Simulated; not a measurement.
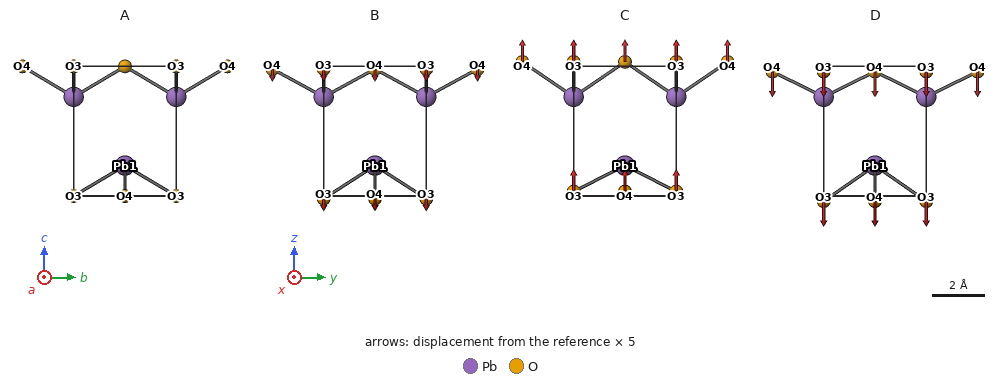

Crystalline PbO (P4/nmm): the whole O sublattice is shifted rigidly, along Cartesian [0 0 1], all else fixed. The picture is a ball-and-stick view of the cell of the calculation, seen along the a axis. Red arrows: displacements from the reference.

Computed with DFT PBE, scalar-relativistic, plane waves, PAW. Settings: plane-wave cutoff 420 eV; k-point mesh 8 × 8 × 6; occupations gaussian; smearing width 0.05 eV; no spin polarisation. Energies (free energies at the smearing named) are counted from the cell as listed in its source, which wasn't relaxed.

Q: Order these geometries by energy, lowest first.

A: Lowest first: A (the displacement 0.00 Å, 0 meV/cell), B (the displacement −0.10 Å, 86 meV/cell), C (the displacement 0.175 Å, 259 meV/cell), D (the displacement −0.20 Å, 337 meV/cell). Over the whole scan: the lowest computed point lies at the displacement 0.00 Å (0 meV/cell). The end points stand at 337 meV/cell (−0.20 Å) and 337 meV/cell (0.20 Å). A fit over the points gives a curvature at zero of about 17 eV/Å² per cell. The well is symmetric. At the highest point the shortest interatomic distance is 2.22 Å, against 2.31 Å in the reference. The distortion takes the space group from P4/nmm to P4mm.

Limits of the set-up: without a dispersion correction the spacing of layers or molecules that only dispersion holds together is unreliable.

Time and hardware: 9 of the runs behind this (PBE single point; inputs of 4 atoms) needed 7.3 to 16 s of wall time each (median 11 s), on one thread of Arm Neoverse V1. Launch command: `dft run input.yaml --threads 1 --pin off --max-ram 2560MiB --backend cpu --events-out ev --progress --plain --runs-dir out`. The hosts were shared, so the times are rough. The program was a development build.
